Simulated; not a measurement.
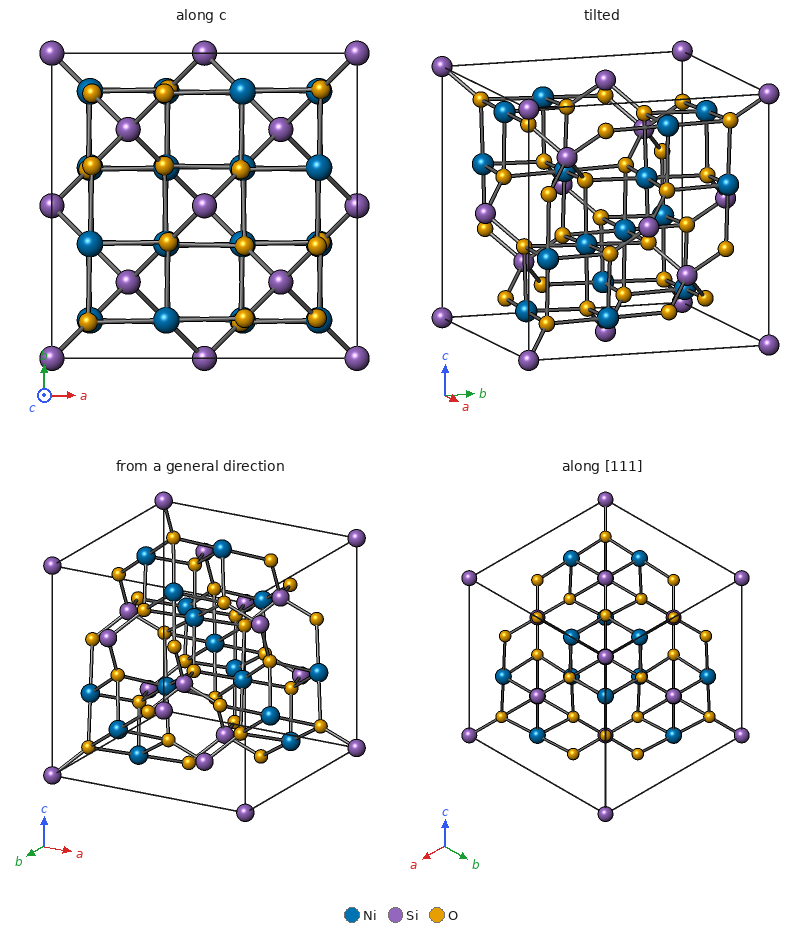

Structure drawing (ball-and-stick), viewed along the c axis, slightly off an axis, from a general direction and along [111]. One conventional unit cell is framed, with atoms on its boundary repeated.

The composition is SiNi2O4.

Which textbook structure type do you recognise?

Answer. Spinel.

How many neighbours does O have, and of what kind?

Answer. Three Ni and one Si.

Give the coordination environment of Si.

Answer. Four O in a tetrahedral arrangement.

Is the bonded network molecular, chain-like, layered or three-dimensional?

Answer. The bonds build a three-dimensional framework.

Note that this is a measured structure from the Crystallography Open Database, scaled to 103.6 % of the listed volume, and that it hasn't been relaxed. It was the input of a calculation with the program.

At this level of theory the cell isn't at rest (stretched, at -13 GPa), so its distances can differ from those at equilibrium, the more so the softer the solid.

The run behind this (14 atoms in its input) took 3.2 min (wall time) on one thread (processor not recorded). The program was a development build.
